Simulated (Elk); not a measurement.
## Single-point calculation of CaSi$_{2}$

System: CaSi$_{2}$ (P-3m1, 3 atoms in the cell).
Method: DFT, PBEsol, all-electron APW+lo, Dirac cores, scalar-relativistic bands; ground state, no spin polarisation (Elk 11.2.3 (patched build)).

The structure derives from an entry of the Crystallography Open Database.

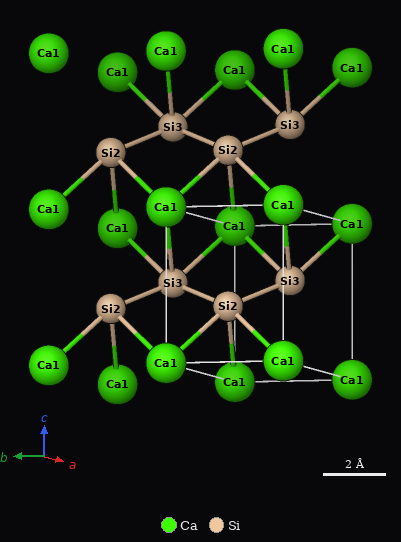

The input geometry (ball-and-stick view of the cell of the calculation, repeated 1 × 2 × 2, seen at an oblique angle; atoms are numbered from 1 in the order of the input).

**Input (elk.in)**
```
tasks
  0

xctype
  22

rgkmax
  7.5

gmaxvr
  14.0

lmaxapw
  9

lmaxo
  7

lmaxi
  2

nrmtscf
  1.5

lradstp
  4

nempty
  5

epspot
  1e-06

epsengy
  0.0001

maxscl
  150

swidth
  0.001

sppath
  './'

avec
  7.27544557983 0.00000000000 0.00000000000
  -3.63772278992 6.30072069598 0.00000000000
  0.00000000000 0.00000000000 9.82657584805

atoms
  2
  'Ca.in'
  1
  0.000000000000 0.000000000000 0.000000000000   0.000 0.000 0.000
  'Si.in'
  2
  0.333333333333 0.666666666667 0.400000000000   0.000 0.000 0.000
  0.666666666667 0.333333333333 0.600000000000   0.000 0.000 0.000

ngridk
  6 6 4
```

Run as:
```bash
OMP_NUM_THREADS=2 elk
```

**Standard output**
```
┌─────────────────────────────────┐
│ Elk code version 11.2.3 started │
└─────────────────────────────────┘

Info(readinput): the functional depends on the density's gradient
 twice the muffin-tin radial points are taken where nrmtscf is not given

┌──────────────────┐
│ Current task : 0 │
└──────────────────┘

Warning(gndstate): core states of species 2 leak from the muffin-tin :   0.1925075248E-02

┌──────────────────┐
│ Elk code stopped │
└──────────────────┘
```

**INFO.OUT (set-up, first and last loops)**
```
┌─────────────────────────┐
│ Elk code version 11.2.3 │
└─────────────────────────┘

All units are atomic (Hartree, Bohr, etc.)

┌─────────────────────────────────────────────────┐
│ Ground-state run starting from atomic densities │
└─────────────────────────────────────────────────┘

Lattice vectors :
   7.275445580       0.000000000       0.000000000
  -3.637722790       6.300720696       0.000000000
   0.000000000       0.000000000       9.826575848

Reciprocal lattice vectors :
  0.8636151887      0.4986084617      -0.000000000
   0.000000000      0.9972169233       0.000000000
   0.000000000      -0.000000000      0.6394073993

Unit cell volume      :    450.4556468
Brillouin zone volume :   0.5506651215

Muffin-tin inner radius fraction :   0.1000000000E-01

Nuclei treated as point charges

Species : 1 (Ca)
 parameters loaded from : Ca.in
 name : calcium
 nuclear charge    :   -20.00000000
 electronic charge :    20.00000000
 atomic mass :    73057.72475
 muffin-tin radius :    2.320000000
 number of radial points in muffin-tin :    749
 inner part over the whole radius :   0.9401919182E-02
 number on inner part of muffin-tin    :    529
 approximate nuclear radius :   0.6614485811E-04
 number of mesh points to nuclear radius :    256
 atomic positions (lattice), magnetic fields (Cartesian) :
  1 :   0.00000000  0.00000000  0.00000000    0.00000000  0.00000000  0.00000000

Species : 2 (Si)
 parameters loaded from : Si.in
 name : silicon
 nuclear charge    :   -14.00000000
 electronic charge :    14.00000000
 atomic mass :    51196.73458
 muffin-tin radius :    2.130000000
 number of radial points in muffin-tin :    597
 inner part over the whole radius :   0.9974344120E-02
 number on inner part of muffin-tin    :    421
 approximate nuclear radius :   0.5963282101E-04
 number of mesh points to nuclear radius :    197
 atomic positions (lattice), magnetic fields (Cartesian) :
  1 :   0.33333333 -0.33333333  0.40000000    0.00000000  0.00000000  0.00000000
  2 :  -0.33333333  0.33333333 -0.40000000    0.00000000  0.00000000  0.00000000

Total number of atoms per unit cell :    3
Total muffin-tin volume :    133.2636879
 ratio of muffin-tin to unit cell volume :   0.2958419744

Spin treatment :
 spin-unpolarised

Number of Bravais lattice symmetries :   24
Number of crystal symmetries         :   12
Crystal has inversion symmetry
Real symmetric eigensolver will be used

k-point grid :      6     6     4
k-point offset :    0.000000000       0.000000000       0.000000000
k-point set is reduced with full crystal symmetry group
Total number of k-points :       24

Muffin-tin radius times maximum |G+k| :    7.500000000
 using average radius
Maximum |G+k| for APW functions       :    3.419452888
Maximum (1/2)|G+k|²                   :    5.846329025
Maximum |G| for potential and density :    14.00000000
Constant for pseudocharge density :    8
 order of it for each species :   15  15
 order of it for pair densities of each species (exact exchange by exxq0 0: 16) :   13  11
Radial integration step length :    4

G-vector grid sizes :     35    35    45
Number of G-vectors :    20839

Maximum angular momentum used for
 APW functions            :    9
 outer part of muffin-tin :    7
 inner part of muffin-tin :    2

Total nuclear charge    :   -48.00000000
Total core charge       :    30.00000000
Total valence charge    :    18.00000000
Total excess charge     :    0.000000000
Total electronic charge :    48.00000000

Effective Wigner radius, rₛ :    1.308501012

Number of empty states         :     15
Total number of valence states :     25
Total number of core states    :     30

Third-order local-orbitals added for an l without core states : T
Total number of local-orbitals :     46

Exchange-correlation functional :     22     0     0
 PBEsol, Phys. Rev. Lett. 100, 136406 (2008)
 gradient requirement :    1
 generalised gradient approximation (GGA)

Smearing type :    3
 Fermi-Dirac
Smearing width :   0.1000000000E-02
Effective electronic temperature (K) :    315.7750248

Mixing type :    3
 Broyden mixing, J. Phys. A: Math. Gen. 17, L317 (1984)

Kohn-Sham potential initialised from atomic data

┌──────────────────────────────┐
│ Self-consistent loop started │
└──────────────────────────────┘

┌─────────────────┐
│ Loop number : 1 │
└─────────────────┘

Energies :
 Fermi                       :     0.15471939175904
 sum of occupied eigenvalues :     -714.53130730174
 electron kinetic            :      1264.8388109682
 core electron kinetic       :      1209.4957677265
 Coulomb                     :     -2447.9283362683
 Coulomb potential           :     -1877.1899667306
 nuclear-nuclear             :     -208.19893122963
 electron-nuclear            :     -2606.4523702864
 Hartree                     :      366.72296524779
 Madelung                    :     -1509.3333529030
 xc potential                :     -102.18015153936
 exchange                    :     -73.767810596682
 correlation                 :     -2.2081472838754
 electron entropic           :    -0.30959344580305E-04
 total energy                :     -1259.0655141400

Charges :
 core                        :    30.00000000
 valence                     :    18.00000000
 interstitial                :    5.799563302
 muffin-tins (core leakage)
  species : 1 (Ca)
   atom 1                    :    18.03577699     ( -0.6989519221E-06)
  species : 2 (Si)
   atom 1                    :    12.08232985     (  0.1981522328E-02)
   atom 2                    :    12.08232985     (  0.1981522328E-02)
 total in muffin-tins        :    42.20043670
 total calculated charge     :    47.99619845
 total charge                :    48.00000000
 error                       :   0.3801550320E-02

[... loops left out ...]

┌──────────────────┐
│ Loop number : 14 │
└──────────────────┘

Energies :
 Fermi                       :     0.22433396410292
 sum of occupied eigenvalues :     -711.31252511560
 electron kinetic            :      1265.0549969645
 core electron kinetic       :      1209.4849969769
 Coulomb                     :     -2447.7095207376
 Coulomb potential           :     -1877.1857234477
 nuclear-nuclear             :     -208.19893122963
 electron-nuclear            :     -2606.0240589744
 Hartree                     :      366.51346946644
 Madelung                    :     -1509.1166590138
 xc potential                :     -99.181798632415
 exchange                    :     -73.744706193472
 correlation                 :     -2.2101005107051
 electron entropic           :    -0.61685040983997E-04
 total energy                :     -1258.6093921623

Charges :
 core                        :    30.00000000
 valence                     :    18.00000000
 interstitial                :    5.865771898
 muffin-tins (core leakage)
  species : 1 (Ca)
   atom 1                    :    18.08407080     ( -0.6991182495E-06)
  species : 2 (Si)
   atom 1                    :    12.02507865     (  0.1925075248E-02)
   atom 2                    :    12.02507865     (  0.1925075248E-02)
 total in muffin-tins        :    42.13422810
 total calculated charge     :    47.99627087
 total charge                :    48.00000000
 error                       :   0.3729134567E-02

┌──────────────────────────────┐
│ Self-consistent loop stopped │
└──────────────────────────────┘

Warning : core states of species 2 leak from the muffin-tin :   0.1925075248E-02

Wrote STATE.OUT
```

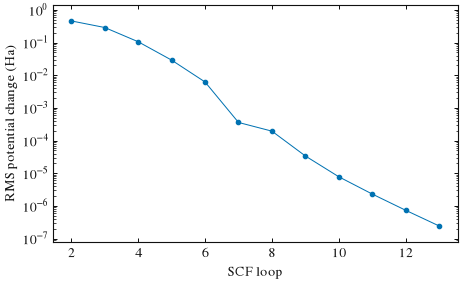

Convergence of the self-consistent field: RMS potential change against the SCF loop. The residual falls at every step.

**Key numbers**

```csv
quantity,value
outcome,converged
space group (tolerance 0.01 Å),P-3m1 (164)
total energy,−1258.609392 hartree
Fermi energy,0.224334 hartree
hardware,"2 threads of AMD EPYC (Zen 5), 128 GiB of memory available, shared host"
wall time,6.6 s (CPU time 13 s)
peak memory,0.1 GiB
```

**Remarks**

Warnings of the run: core states of species 2 leak from the muffin-tin.
